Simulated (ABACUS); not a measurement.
**Energy of KNbO3 along an even scaling of the cell**

System: KNbO3 (P4mm, 5 atoms in the cell).
Method: Kohn-Sham DFT of a periodic cell, PBE, PseudoDojo NC SR 0.4.1 PBE standard, no spin polarisation (ABACUS 3.10.1).

The 7 runs differ only in the geometry, by an even scaling of the cell at fixed fractional positions. The structure derives from an entry of the Crystallography Open Database.

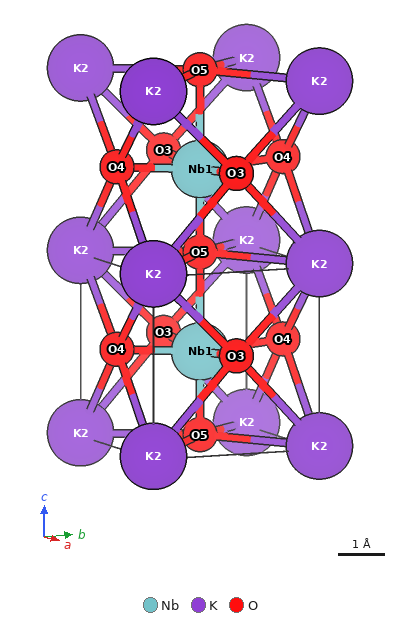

Figure 1. The structure of run 4 (ball-and-stick view of the cell of the calculation, repeated 1 × 1 × 2, seen slightly off an axis; atoms are numbered from 1 in the order of the input).

**Input file of run 4**
```
INPUT_PARAMETERS
suffix              KNbO3
calculation         scf
basis_type          lcao
pseudo_dir          ./
orbital_dir         ./
symmetry            1
dft_functional      pbe
ecutwfc             100
pseudo_rcut         10
nspin               1
nbands              24
ks_solver           genelpa
smearing_method     fd
smearing_sigma      0.00367493
scf_thr             1e-07
scf_nmax            100
mixing_type         broyden
mixing_beta         0.7
cal_force           1
cal_stress          1
out_mul             1
```

**File STRU of run 4**
```
ATOMIC_SPECIES
Nb 92.9064 Nb.upf
K 39.0983 K.upf
O 15.9990 O.upf

NUMERICAL_ORBITAL
Nb_confined-atom_7au_3s2p2d1f.orb
K_confined-atom_10au_3s2p1d.orb
O_confined-atom_6au_2s2p1d.orb

LATTICE_CONSTANT
1.8897261246

LATTICE_VECTORS
3.9960000000 0.0000000000 0.0000000000
0.0000000000 3.9960000000 0.0000000000
0.0000000000 0.0000000000 4.0630000000

ATOMIC_POSITIONS
Direct

Nb
0.0
1
0.5000000000 0.5000000000 0.5000000000 1 1 1

K
0.0
1
0.0000000000 0.0000000000 0.0180000000 1 1 1

O
0.0
3
0.0000000000 0.5000000000 0.5400000000 1 1 1
0.5000000000 0.0000000000 0.5400000000 1 1 1
0.5000000000 0.5000000000 0.0440000000 1 1 1
```

**File KPT of run 4**
```
K_POINTS
0
Gamma
7 7 7 0 0 0
```

Command:
```bash
OMP_NUM_THREADS=1 mpirun -np 4 abacus > log
```

Run 5 differs from it as follows:
```diff
-3.9960000000 0.0000000000 0.0000000000
-0.0000000000 3.9960000000 0.0000000000
-0.0000000000 0.0000000000 4.0630000000
+4.0224643474 0.0000000000 0.0000000000
+0.0000000000 4.0224643474 0.0000000000
+0.0000000000 0.0000000000 4.0899080689
```

**Results, with one run withheld**

```csv
run,volume per atom (Å³),"free energy per atom, from the lowest run given (meV)",pressure (GPa),gap on the mesh (eV)
1,12.197,55.15,17.76,1.68
2,12.457,30.45,12.84,1.64
3,12.716,13.31,8.42,1.60
4,12.976,2.96,4.43,1.55
5,13.235,?,?,?
6,13.495,0.00,−2.36,1.47
7,13.754,6.22,−5.26,1.43
```

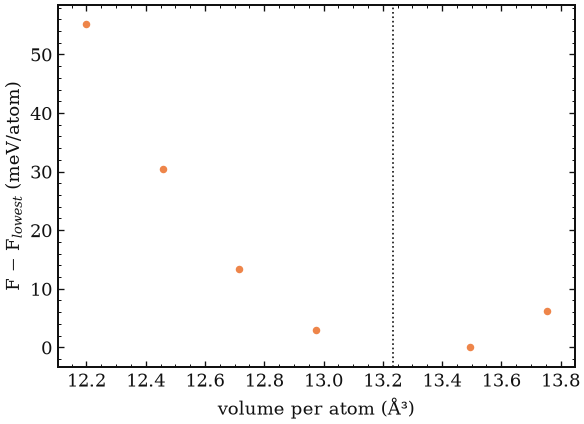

Figure 2. Free energy per atom of the runs given; the dotted line marks run 5.

Fit the runs given and predict run 5.

A cubic polynomial in V^(−2/3) (the Birch–Murnaghan form), fitted to the 6 runs given, misses them by at most 0.02 meV per atom. With x = V^(−2/3) − 0.18168 Å⁻², it reads F = 4.8691 + 3565 x + 5.0396e+05 x² + 4.2696e+05 x³ (meV per atom). At run 5 it gives −1.28 meV per atom, and the run itself gives −1.26. The slope of the fit gives a pressure −dF/dV of 0.86 GPa there, and the run prints 0.85 GPa. The fit has its minimum at 13.302 Å³ per atom, where V d²F/dV² gives 170 GPa. Cell shape and fractional positions are held, so this is the stiffness under even scaling; the relaxed bulk modulus wasn't computed. The gap on the mesh goes, without turning, from 1.68 eV in run 1 to 1.43 eV in run 7; run 5 has 1.51 eV. These are gaps of this functional on this mesh, which can miss the band edges; they aren't the measured gap.

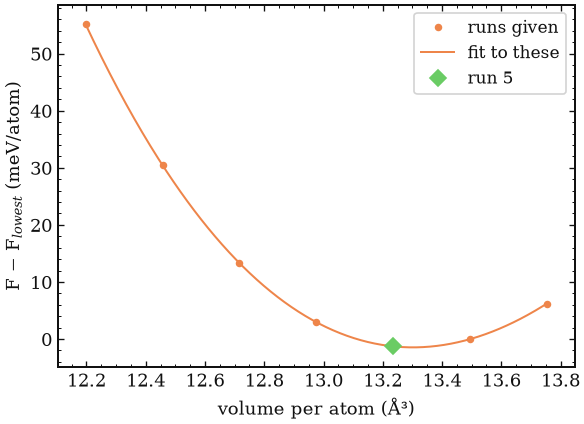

Figure 3. The fit and the withheld run.

**Some lines of the output (run 5)**
```
[...]
 E_Fermi        0.6690549392         9.1029594486
 E_Fermi        0.6520332633         8.8713676661
 E_Fermi        0.6472833578         8.8067418869
 E_Fermi        0.6536701889         8.8936391822
 E_Fermi        0.6543165480         8.9024333481
 E_Fermi        0.6544603000         8.9043891951
 E_Fermi        0.6544640567         8.9044403078
 E_Fermi        0.6544866741         8.9047480330
 E_KS(sigma->0) -284.3219421365      -3868.3984794830
 E_Fermi        0.6544877918         8.9047632398
 final etot is -3868.3984795 eV
 EFERMI = 8.9047632398 eV
 TOTAL-PRESSURE: 8.540771 KBAR
 !FINAL_ETOT_IS -3868.3984794947637056 eV
```

Notes: Points of doubt noted for this run: home made orbitals.

Wall times with 5 atoms in the input: PBE equation of state (6 runs), 18 to 21 s each; PBE single point, 21 s. They ran on 4 MPI ranks of Intel Xeon Platinum 8259CL (Skylake/Cascade Lake). The times give a sense of scale, and aren't a controlled comparison. The hosts were shared, so the times are rough.
